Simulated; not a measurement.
## Cu: a changed input and its effect

System: Cu (1 atom in the cell).
Method of run A: DFT PBEsol, scalar-relativistic, plane waves, PAW, no spin polarisation.

The structure derives from an entry of the Crystallography Open Database. Text and figures count atoms from 1; the logs count them from 0 in places.

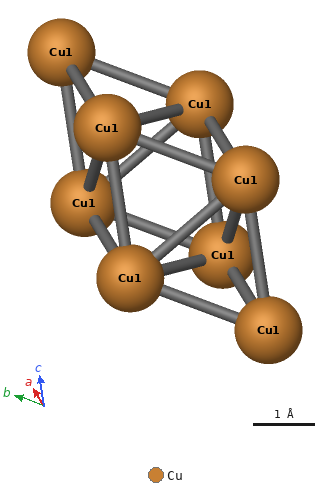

**Figure 1.** The structure (ball-and-stick view of the reduced cell, seen at an oblique angle; atoms are numbered from 1 in the order of the input). An atom can appear more than once, as a periodic image.

**The input, run A**
```yaml
crystal:
  lattice:
    - [2.4488162424, -2.103e-07, -0.0013356683]
    - [-1.2244083033, 2.1207373906, 0.0]
    - [1.2232468504, 0.7062418983, 2.1020882163]
  atoms:
    - { symbol: Cu, position: [0.0, 0.0, 0.0] }
basis:
  ecutwfc: 420
kpoints:
  mp_grid: { grid: [15, 15, 16] }
hamiltonian:
  xc: pbesol
scf:
  occupations: { method: gaussian, width: 0.1 }
output:
  forces: true
  stress: true
  eigenvalues: true
```

Launched with:
```bash
dft run input.yaml --threads 4 --pin off --max-ram 10240MiB --backend cpu --events-out ev --progress --plain --runs-dir out
```

Hardware: 4 threads of Intel Xeon @ 2.50GHz (Skylake/Cascade Lake), 32 GiB of memory available, shared host.

**Output, shortened to warnings, some set-up lines, iterations and results (run A)**
```
Basis set: ecut = 420 eV, 211 PW (Γ), exchange–correlation on 36×36×36 points (8 copies of the dense FFT grid, shifted against one another)
Symmetry: 4 space group operations
k-points: 968 of 3600
Initial density: superposition of atomic densities (neutral atoms: chi_scale 0, normalization atom), corrected by the library's trained network
[...]
SCF iter   1: F=—  HF=-6588.760185 eV  |F-HF|=—  |Δ(HF+E_count)|=         —  Δρ=2.02e-2  dr2=2.26e-2  ethr=1.77e-3  ⟨swp⟩=5.3  Hψ=68452  notcnv=0
SCF iter   2: F=—  HF=-6588.755028 eV  |F-HF|=—  |Δ(HF+E_count)|=   5.16e-3  Δρ=5.08e-3  dr2=1.55e-3  ethr=1.19e-4  ⟨swp⟩=2.8  Hψ=28637  notcnv=0  defer=237
SCF iter   3: F=—  HF=-6588.754730 eV  |F-HF|=—  |Δ(HF+E_count)|=   2.98e-4  Δρ=1.23e-3  dr2=9.04e-5  ethr=8.18e-6  ⟨swp⟩=1.0  Hψ=13151  notcnv=0  defer=237
SCF iter   4: F=—  HF=-6588.754687 eV  |F-HF|=—  |Δ(HF+E_count)|=   4.35e-5  Δρ=4.99e-5  dr2=4.69e-8  ethr=4.76e-7  ⟨swp⟩=2.1  Hψ=18387  notcnv=0  defer=237
SCF iter   5: F=-6588.754687 eV  HF=-6588.754687 eV  |F-HF|=4.15e-9  |Δ(HF+E_count)|=   1.06e-7  Δρ=1.13e-5  dr2=7.60e-9  ethr=2.47e-10  ⟨swp⟩=2.1  Hψ=21307  notcnv=0  …
SCF iter   6: F=-6588.754687 eV  HF=-6588.754687 eV  |F-HF|=9.09e-12  |Δ(HF+E_count)|=   4.56e-9  Δρ=2.03e-7  dr2=8.64e-13  ethr=4.00e-11  ⟨swp⟩=3.5  Hψ=45314  notcnv=0
SCF 1 converged in 6 iterations: F = -6588.754687 eV  dr2 = 8.64e-13
SCF converged after 6 iterations
Free energy (F): -6588.754687 eV
Harris-Foulkes:  -6588.754687 eV  (|F-HF|=9.09e-12)
Internal energy: -6588.753332 eV  (E = F + TS)
E sigma→0 (E₀):  -6588.754009 eV
Entropy (-TS):   -0.001355 eV (-1.355 meV/atom)
Fermi energy:    18.346733 eV
--- Per-component energies (eV) ---
  E_band       = -332.204005
  E_kinetic    = 301.221159
  E_local      = -3906.776126  (includes V_loc(G=0)·N_el)
  E_nonlocal   = 390.754703
  E_hartree    = 1723.325232
  E_xc         = -89.772343
  E_vxc        = -116.383848  (∫ρ·V_xc dr)
  E_paw        = -1625.401420  (= ΣΔE_a)
  E_vpaw       = -447.670637  (= ΣTr[D̂ρ^β])
  E_aug_tail   = 0.000250  (compensation charges beyond the density's cutoff)
  E_ewald      = -3382.310989
  E_core_change = 0.206202  (= ΣΔE_core)
  E_smearing   = -0.001355  (= −TS)
  E_closure    = -0.000000  (closes the sum)
  Σ components = -6588.754687   (vs F -6588.754687, Δ=0.00e0)
--- Forces (eV/Å), atoms counted from 1 ---
  atom   1  Cu     0.00000000     0.00000000     0.00000000
  max |Σ_I F_I| component: 0.00e0 eV/Å
--- Stress (GPa, compression-positive) ---
       10.595561       0.044847      -0.005033
        0.044847      10.543777      -0.002906
       -0.005033      -0.002906       0.016709
  P = ⅓ Tr σ = 7.0520 GPa (70.520 kbar)
```

The input of run B differs as follows (lines with − go, lines with + come):
```diff
-  mp_grid: { grid: [15, 15, 16] }
+  mp_grid: { grid: [15, 15, 16], shift: [0.5, 0.5, 0.5] }
+  initial_density: { chi_scale: 0.1 }
+  algorithm: density_mixing
```

What does this change do to the results?

The free energy of run B is 2.8 meV per atom higher, which comes mainly from the change of mesh; a solver setting shouldn't move a converged energy. The number of SCF iterations is the same. The irreducible k-points go from 968 to 1800. On the same kind of shared host run B took about 1.8 times as long.

**Output, shortened to warnings, some set-up lines, iterations and results (run B)**
```
Warning: crystal.symmetry: narrowed to the stabiliser of the k-point mesh — unitary ops 4 → 2; excluded 2 operations that carry a point of the 15×15×16 mesh (shift [0.5, 0.5, 0.5]) off the mesh (the run samples exactly the mesh kpoints.mp_grid names, as under crystal.symmetry.detect: false, and its converged state has the mesh's symmetry, not the crystal's; ε∞, the Born charges and the force …
Basis set: ecut = 420 eV, 211 PW (Γ), exchange–correlation on 36×36×36 points (8 copies of the dense FFT grid, shifted against one another)
Symmetry: 2 space group operations
k-points: 1800 of 3600
Initial density: superposition of atomic densities (chi_scale 0.1, normalization cell)
[...]
SCF iter   1: F=—  HF=-6589.872139 eV  |F-HF|=—  |Δ(HF+E_count)|=         —  Δρ=2.98e-1  dr2=5.78e0  ethr=3.10e-3  ⟨swp⟩=5.3  Hψ=125209  notcnv=0
SCF iter   2: F=—  HF=-6589.060617 eV  |F-HF|=—  |Δ(HF+E_count)|=   8.12e-1  Δρ=1.43e-1  dr2=1.47e0  ethr=3.10e-3  ⟨swp⟩=2.8  Hψ=55953  notcnv=0  defer=705
SCF iter   3: F=—  HF=-6588.764621 eV  |F-HF|=—  |Δ(HF+E_count)|=   2.96e-1  Δρ=2.93e-2  dr2=5.87e-2  ethr=3.10e-3  ⟨swp⟩=2.2  Hψ=40027  notcnv=0  defer=711
SCF iter   4: F=—  HF=-6588.751363 eV  |F-HF|=—  |Δ(HF+E_count)|=   1.33e-2  Δρ=1.58e-3  dr2=8.51e-5  ethr=3.09e-4  ⟨swp⟩=2.1  Hψ=45365  notcnv=0  defer=766
SCF iter   5: F=—  HF=-6588.751939 eV  |F-HF|=—  |Δ(HF+E_count)|=   5.76e-4  Δρ=5.72e-4  dr2=2.12e-5  ethr=4.48e-7  ⟨swp⟩=2.0  Hψ=43513  notcnv=0  defer=766
SCF iter   6: F=-6588.751933 eV  HF=-6588.751933 eV  |F-HF|=2.14e-8  |Δ(HF+E_count)|=   5.26e-6  Δρ=1.97e-5  dr2=2.14e-8  ethr=5.26e-10  ⟨swp⟩=5.6  Hψ=122393  notcnv=0
SCF 1 converged in 6 iterations: F = -6588.751933 eV  dr2 = 2.14e-8
SCF converged after 6 iterations
Free energy (F): -6588.751933 eV
Harris-Foulkes:  -6588.751933 eV  (|F-HF|=2.14e-8)
Internal energy: -6588.750162 eV  (E = F + TS)
E sigma→0 (E₀):  -6588.751047 eV
Entropy (-TS):   -0.001772 eV (-1.772 meV/atom)
Fermi energy:    18.350854 eV
--- Per-component energies (eV) ---
  E_band       = -332.275939
  E_kinetic    = 301.206372
  E_local      = -3906.665308  (includes V_loc(G=0)·N_el)
  E_nonlocal   = 390.720082
  E_hartree    = 1723.234021
  E_xc         = -89.773364
  E_vxc        = -116.385168  (∫ρ·V_xc dr)
  E_paw        = -1625.367427  (= ΣΔE_a)
  E_vpaw       = -447.608457  (= ΣTr[D̂ρ^β])
  E_aug_tail   = 0.000250  (compensation charges beyond the density's cutoff)
  E_ewald      = -3382.310989
  E_core_change = 0.206202  (= ΣΔE_core)
  E_smearing   = -0.001772  (= −TS)
  E_closure    = 0.000000  (closes the sum)
  Σ components = -6588.751933   (vs F -6588.751933, Δ=0.00e0)
--- Forces (eV/Å), atoms counted from 1 ---
  atom   1  Cu     0.00000000     0.00000000     0.00000000
  max |Σ_I F_I| component: 0.00e0 eV/Å
--- Stress (GPa, compression-positive) ---
       11.043994      -0.372372      -0.421499
       -0.372373      10.884536       0.234394
       -0.421506       0.234399      -0.931558
  P = ⅓ Tr σ = 6.9990 GPa (69.990 kbar)
```

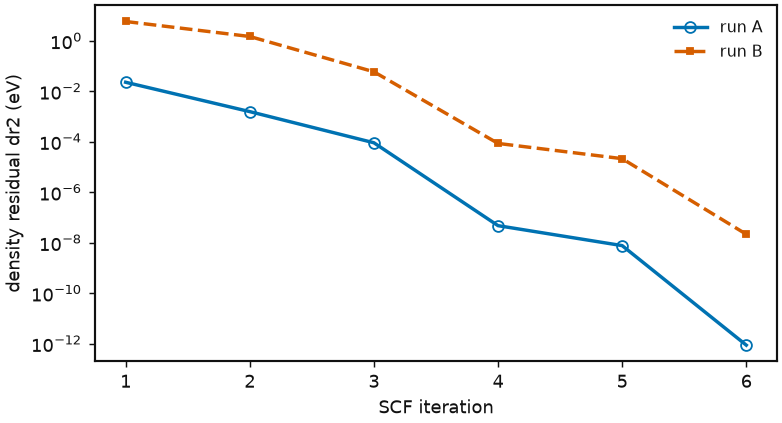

**Figure 2.** Convergence of the two runs: density residual dr2 against the SCF iteration. Run A takes 6 iterations in all, and run B takes 6.

**The two runs side by side**

| quantity | run A | run B |
| --- | --- | --- |
| outcome | converged | converged |
| free energy per atom (eV) | −6588.7547 | −6588.7519 |
| energy per atom, smearing taken to zero (eV) | −6588.7540 | −6588.7510 |
| gap on the mesh (eV) | 0.00 | 0.00 |
| pressure (GPa) | 7.05 | 7.00 |
| largest force (eV/Å) | 0.000 | 0.000 |
| SCF iterations | 6 | 6 |
| irreducible k-points | 968 | 1800 |
| plane waves at Γ | 211 | 211 |
| wall time (shared host) | 2.7 s | 4.9 s |

For run B: Warnings: the k-point mesh lowers the symmetry that the run can use.
